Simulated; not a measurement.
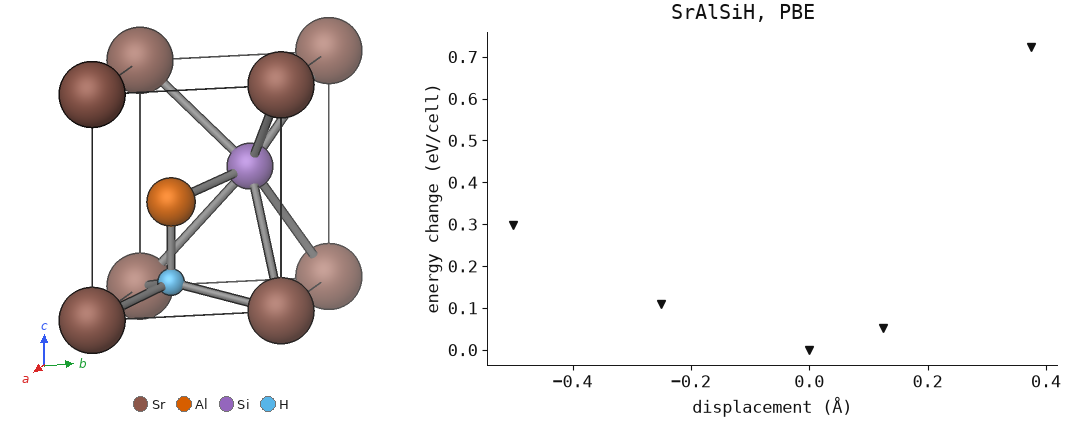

The plot gives the computed energy change against displacement for SrAlSiH, space group P3m1 (No. 156). The cell is drawn beside the plot.

Starting cell:
```xyz
4
Lattice="4.2311 0.0000 0.0000 -2.1156 3.6643 0.0000 0.0000 0.0000 4.9469" Properties=species:S:1:pos:R:3 pbc="T T T"
Sr    4.2311    0.0000    0.0067
Al    2.1156    1.2214    2.2800
Si    0.0000    2.4428    2.7442
H     2.1156    1.2214    0.5244
```

Calculation: all atoms of one element of a crystal moved along a line, all else fixed, by plane-wave density functional theory with PAW datasets, free energies less that of the undisturbed cell, pressure positive in compression; scalar-relativistic. Level: PBE, no spin polarisation.

wave cutoff 420 eV; k mesh 9×9×6; occupations Gaussian; smearing width 0.05 eV; k shift (0, 0, 0) (mesh steps); start relaxed; moved element H; direction (0, 0, 1) (Cartesian unit vector).

From this curve and the settings, what does the calculation give for the force along the direction (sum over moved atoms), pressure and gap on the k mesh at the same points?

The force along the direction (sum over moved atoms) falls from 0.73 eV/Å at displacement −0.500 Å to −5.20 eV/Å at 0.375 Å, and changes sign near 0.00 Å. The pressure rises from −0.868 GPa at displacement −0.500 Å to 4.622 GPa at 0.375 Å, and changes sign near 0.00 Å. The gap on the k mesh is zero at displacement −0.500 Å and open elsewhere, at most 0.751 eV at 0.375 Å.

```json
{"displacement (Å)": "-0.500", "force along the direction (sum over moved atoms) (eV/Å)": "0.73", "pressure (GPa)": "-0.868", "gap on the k mesh (eV)": "0.000"}
{"displacement (Å)": "-0.250", "force along the direction (sum over moved atoms) (eV/Å)": "0.70", "pressure (GPa)": "-0.756", "gap on the k mesh (eV)": "0.446"}
{"displacement (Å)": "0.000", "force along the direction (sum over moved atoms) (eV/Å)": "0.00", "pressure (GPa)": "0.003", "gap on the k mesh (eV)": "0.607"}
{"displacement (Å)": "0.125", "force along the direction (sum over moved atoms) (eV/Å)": "-0.91", "pressure (GPa)": "0.902", "gap on the k mesh (eV)": "0.690"}
{"displacement (Å)": "0.375", "force along the direction (sum over moved atoms) (eV/Å)": "-5.20", "pressure (GPa)": "4.622", "gap on the k mesh (eV)": "0.751"}
```

Limits of the calculation: gap closes along the scan on a mesh chosen for the insulator; odd k mesh can miss points on the zone edge.

Cost: 5 of the runs behind this (PBE single point; inputs of 4 atoms) took 8.3 to 8.9 s of wall time each (median 8.6 s), on one thread (processor not recorded). The program was a development build.
